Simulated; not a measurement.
The calculation's input:

```
crystal:
  lattice:
    - [5.1353410209, 0.0, 0.0]
    - [-2.5676705105, 4.4473357812, 0.0]
    - [0.0, 0.0, 14.23533773]
  atoms:
    - { symbol: Ti, position: [0.66173259, 0.66127176, 0.25553414] }
    - { symbol: Ti, position: [0.66220765, 0.66213145, 0.92153973] }
    - { symbol: Ti, position: [0.66720047, 0.99473857, 0.41146647] }
    - { symbol: Ti, position: [0.66720047, 0.67246191, 0.58853353] }
    - { symbol: Ti, position: [0.33786855, 0.33779235, 0.07846027] }
    - { symbol: Ti, position: [0.66220765, 7.621e-05, 0.07846027] }
    - { symbol: Ti, position: [0.33786855, 7.621e-05, 0.92153973] }
    - { symbol: Ti, position: [0.99953916, 0.66127176, 0.74446586] }
    - { symbol: Ti, position: [0.00526143, 0.67246191, 0.41146647] }
    - { symbol: Ti, position: [0.99953916, 0.33826741, 0.25553414] }
    - { symbol: Ti, position: [0.33872824, 0.00046084, 0.25553414] }
    - { symbol: Ti, position: [0.00526143, 0.33279953, 0.58853353] }
    - { symbol: Ti, position: [0.66173259, 0.00046084, 0.74446586] }
    - { symbol: Ti, position: [0.99992379, 0.33779235, 0.92153973] }
    - { symbol: Ti, position: [0.99992379, 0.66213145, 0.07846027] }
    - { symbol: Ti, position: [0.33872824, 0.33826741, 0.74446586] }
    - { symbol: Ti, position: [0.32753809, 0.99473857, 0.58853353] }
    - { symbol: Ti, position: [0.32753809, 0.33279953, 0.41146647] }
    - { symbol: O, position: [0.33333333, 0.66666667, 0.1667908] }
    - { symbol: O, position: [0.66666667, 0.33333333, 0.83305533] }
    - { symbol: O, position: [0.66666667, 0.33333333, 0.16694467] }
    - { symbol: O, position: [0.33333333, 0.66666667, 0.8332092] }
    - { symbol: O, position: [0.0, 0.0, 0.5] }
    - { symbol: O, position: [0.33333333, 0.66666667, 0.5] }
basis:
  ecutwfc: 420
kpoints:
  mp_grid: { grid: [12, 12, 4] }
hamiltonian:
  xc: pbesol
scf:
  occupations: { method: gaussian, width: 0.1 }
output:
  forces: true
  stress: true
  eigenvalues: true
  populations: true
  write_density: true
  write_potential: true
  elf: true
  volumetric_format: npy
```

Command:

```sh
dft run input.yaml --threads 4 --pin off --max-ram 10240MiB --backend cpu --events-out ev --progress --plain --runs-dir out
```

Below, planes, directions and counts refer to the conventional cell (a = 5.14 Å, b = 5.14 Å, c = 14.24 Å, α = 90.00°, β = 90.00°, γ = 120.00°).

Space group P312; a cell that goes back to a database of computed crystals (as listed there, or changed since), not necessarily the ambient phase; computed pressure about −4 GPa in this cell; computed without spin polarisation.

Level of theory: DFT PBEsol, scalar-relativistic, plane waves, PAW.

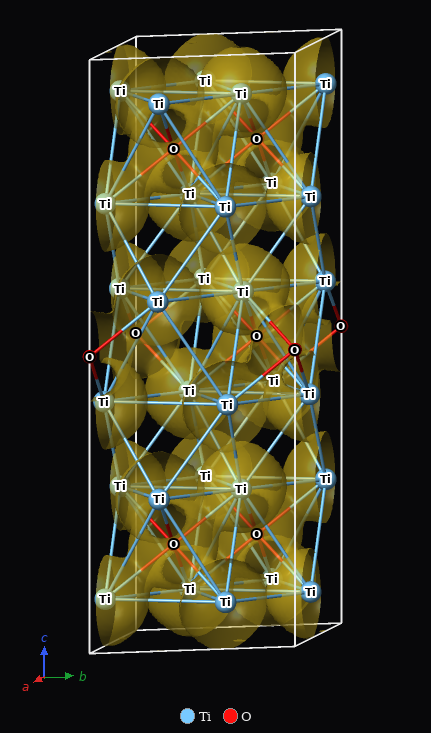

Ti3O. Isosurface of the valence pseudo-density at 0.3 e/Å³ (yellow), seen slightly off an axis. Sticks mark near contacts.

In a PAW calculation such maps are meaningful between the atoms, not at the nuclei.

Question: How is the density connected at this value?

Answer: At this value the density is joined into sheets; it holds about 85 % of the electrons treated as valence (semicore included). It bridges the sampled Ti–O (2.11 Å) contacts, where the density stays above the isovalue. It is pinched off along the sampled Ti–Ti (2.79 Å), Ti–Ti (2.83 Å) and Ti–Ti (2.94 Å) contacts. On the grid the lowest density along these lines, outside the cores, is 0.46 e/Å³ (Ti–O, 2.11 Å), 0.25 e/Å³ (Ti–Ti, 2.79 Å), 0.21 e/Å³ (Ti–Ti, 2.83 Å) and 0.19 e/Å³ (Ti–Ti, 2.94 Å).

Cost: the PBEsol single point behind this (24 atoms in its input) needed 3.1 min of wall time on 4 threads of Arm Neoverse V1, with a peak memory of 2.9 GiB. The host was shared, and the program was a development build.
